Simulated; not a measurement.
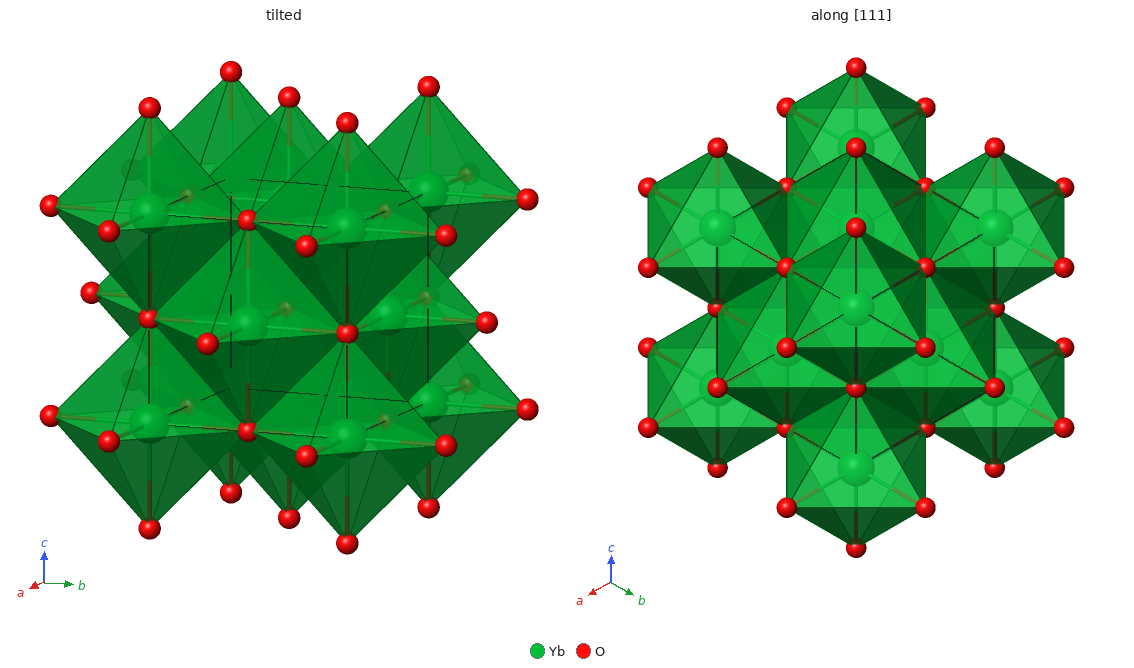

An orthographic polyhedral view of the structure, slightly off an axis and along [111]. One conventional unit cell is outlined, and atoms on its boundary appear in each equivalent place. A few atoms beyond the faces are included.

It has the composition YbO. It is face-centred cubic, space group Fm-3m (No. 225). Its structure type: rock salt (NaCl type). Content of the cell: 4 Yb, 4 O (Z = 4). The polyhedra are YbO6 octahedra; they share corners and edges. Each Yb has six O in an octahedral arrangement. O is coordinated by six Yb in an octahedral arrangement. The bonds build a three-dimensional framework.

The cell started as a structure as deposited in the Crystallography Open Database. Atoms and cell were optimised with the program, DFT PBE, scalar-relativistic, plane waves, PAW.

The PBE cell relaxation behind this (2 atoms in its input) took 56 s (wall time) on one thread of Intel Xeon Platinum 8259CL (Skylake/Cascade Lake), with a peak memory of 0.49 GiB. The host was shared with other jobs. The program was a development build.
